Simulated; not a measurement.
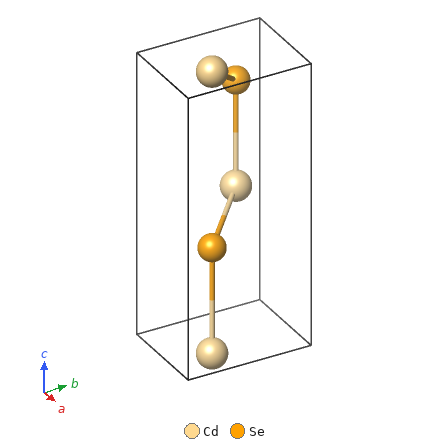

System: CdSe, space group P6_3mc (No. 186). The picture shows the cell.

The given structure:
```
CELL_PARAMETERS angstrom
4.29850 0.00000 0.00000
-2.14925 3.72261 0.00000
0.00000 0.00000 7.01520
ATOMIC_POSITIONS crystal
Cd 0.66667 0.33333 0.00000
Cd 0.33333 0.66667 0.50000
Se 0.66667 0.33333 0.37500
Se 0.33333 0.66667 0.87500
```

Method: one atom of a crystal moved over a plane, all else fixed, by plane-wave density functional theory with PAW datasets, free energies less that of the undisturbed cell. Level: PBE, no spin polarisation.

wave cutoff 420 eV; k mesh 6×6×4; occupations Gaussian; smearing width 0.05 eV; k shift (0, 0, 0) (mesh steps); start as given; moved atom 1; direction 1 (0, 1, 0) (Cartesian unit vector); direction 2 (0, 0, 1) (Cartesian unit vector).

What does the calculation give for the map of the energy change over displacement d2 and displacement d1? The grid: displacement d2 −0.3, −0.15, 0, 0.15, 0.3 Å; displacement d1 −0.3, −0.15, 0, 0.15, 0.3 Å.

At the origin the energy is lower than all eight neighbouring grid points, so a minimum lies at or close to the given structure. The energy change is least, 0.0000 eV/cell, at displacement d2 of 0 Å and displacement d1 of 0 Å, and largest, 0.6884 eV/cell, at displacement d2 of −0.3 Å and displacement d1 of −0.3 Å.

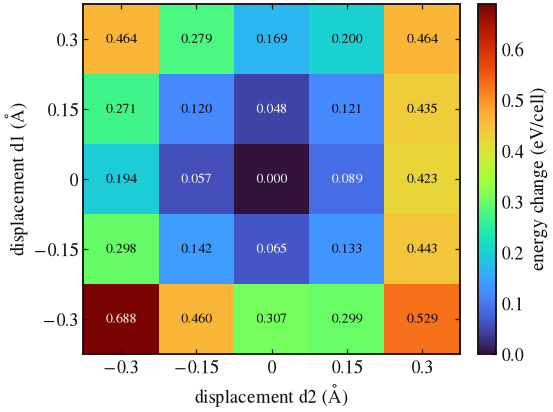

Note: reference crystal is not relaxed.

Timing: 25 of the runs behind this (PBE single point; inputs of 4 atoms) took 9.7 to 26 s of wall time each (median 19 s), on one thread of Arm Neoverse V1. Launch command: `dft run input.yaml --threads 1 --pin off --max-ram 2560MiB --backend cpu --events-out ev --progress --plain --runs-dir out`. The hosts were shared with other jobs. The program was a development build.
